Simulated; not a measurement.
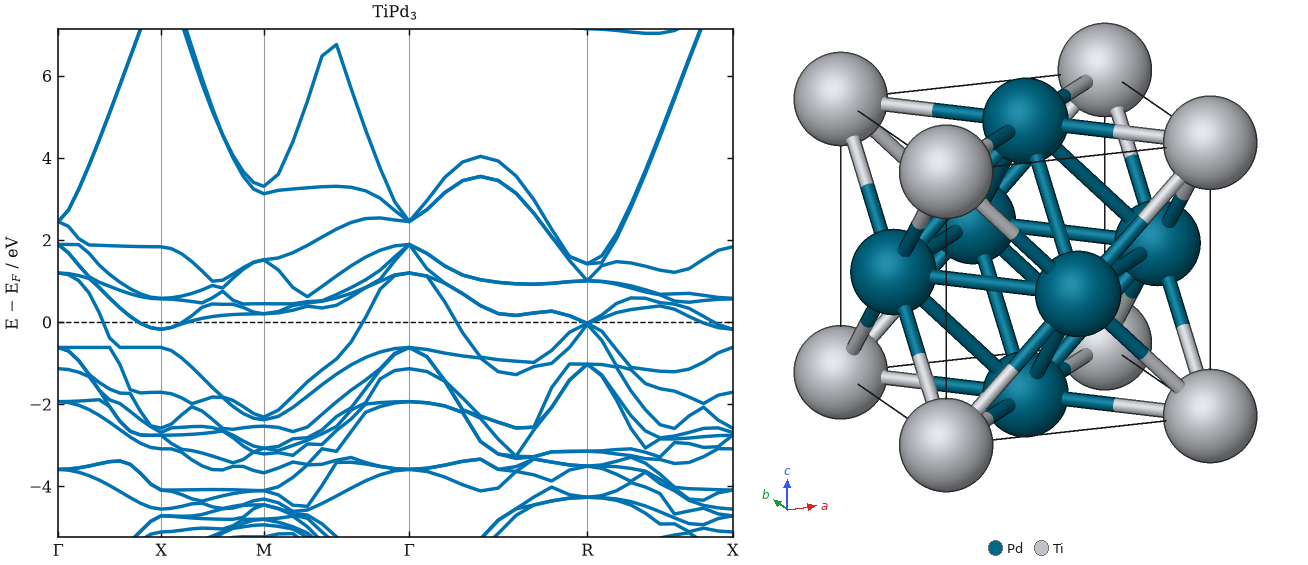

Band structure, beside the structure. Energies are counted from the Fermi level.

System: TiPd₃, space group Pm-3m, 4 atoms in the cell.

```
Pd Ti
1.0
     3.82000    0.00000    0.00000
     0.00000    3.82000    0.00000
     0.00000    0.00000    3.82000
Pd Ti
3 1
Direct
  0.50000 0.50000 0.00000
  0.50000 0.00000 0.50000
  0.00000 0.50000 0.50000
  0.00000 0.00000 0.00000
```

LDA, all-electron LAPW, no spin polarisation, no spin-orbit coupling, 7×7×7 k mesh, Fermi-Dirac smearing of 0.05 eV.

**Is there a gap at the Fermi level?**

A metal: 3 bands cross the Fermi level along this path.

**On which lines of the path do bands cross the Fermi level?**

Bands cross the Fermi level on every line of the path.

**Which levels at Γ lie nearest to the Fermi level?**

At Γ the nearest levels lie 0.62 eV below and 1.20 eV above the Fermi level.

Bands are joined in order of energy, so crossings between the computed points show as kinks or gaps.

The LDA band structure behind this (4 atoms in its input) took 13 s of wall time on 2 threads of Intel Xeon 6975P-C (Granite Rapids), with a peak memory of 0.47 GiB. The host was shared with other jobs. The program was a development build.
